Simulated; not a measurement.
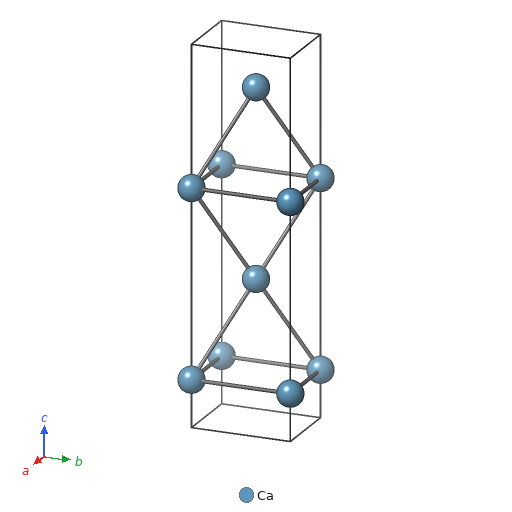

System: Ca, space group I4/mmm (No. 139). The picture shows the cell.

The given structure:
```
CELL_PARAMETERS angstrom
-2.16376 -2.16376 -2.15304
-2.16376 -2.16376 2.15304
-8.65504 8.65504 0.00000
ATOMIC_POSITIONS crystal
Ca 0.00000 0.00000 0.12500
Ca 0.50000 0.50000 0.87500
Ca 0.00000 0.00000 0.62500
Ca 0.50000 0.50000 0.37500
```

Method: rigid slide of a crystal across a plane by tilting cell vector c, one fault a cell, unrelaxed, by plane-wave density functional theory with PAW datasets, free energies less that of the undisturbed cell; scalar-relativistic. Level: PBEsol, no spin polarisation.

wave cutoff 420 eV; k mesh 17×17×5; occupations Gaussian; smearing width 0.15 eV; k shift (0, 0, 0) (mesh steps); start relaxed; height of the cut 0 (fraction of cell vector c); slip vector (1, 0) (multiples of cell vectors a and b).

The points at slip 0.6, 0.7, 0.8 and 0.9 follow from computed ones by symmetry.

What does the calculation give for the fault energy and shear traction against slip? The slip takes the values 0.0, 0.1, 0.2, 0.3, 0.4, 0.5, 0.6, 0.7, 0.8, 0.9.

The highest fault energy among the points, a lower bound to the barrier to rigid slip along this vector, is 144 mJ/m² at slip 0.5; no local minimum, hence no metastable fault, shows among the points. The shear traction goes from 0.00 GPa at slip 0.0 to −0.73 GPa at 0.9, not monotonically, with a high of 1.15 GPa at 0.2 and a low of −1.15 GPa at 0.8. The spacing at cut is 3.06 Å.

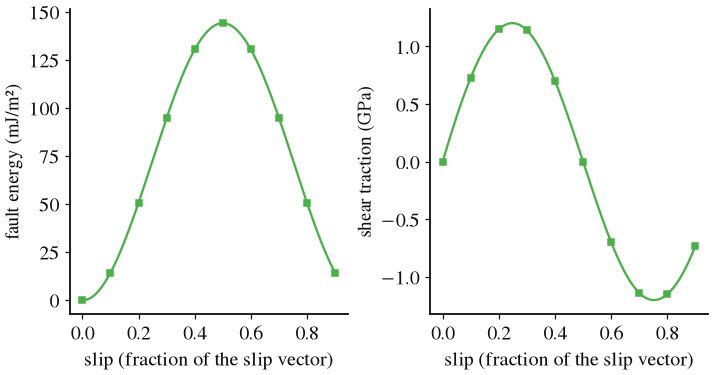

Time and hardware: 6 of the runs behind this (PBEsol single point; inputs of 4 atoms) took 27 to 73 s of wall time each (median 57 s), on 2 threads of Intel Xeon at 2.8 GHz (Skylake/Cascade Lake). Launch command: `dft run input.yaml --threads 2 --pin off --max-ram 5120MiB --backend cpu --events-out ev --progress --plain --runs-dir out`. The hosts were shared, so the times are rough. The program was a development build.
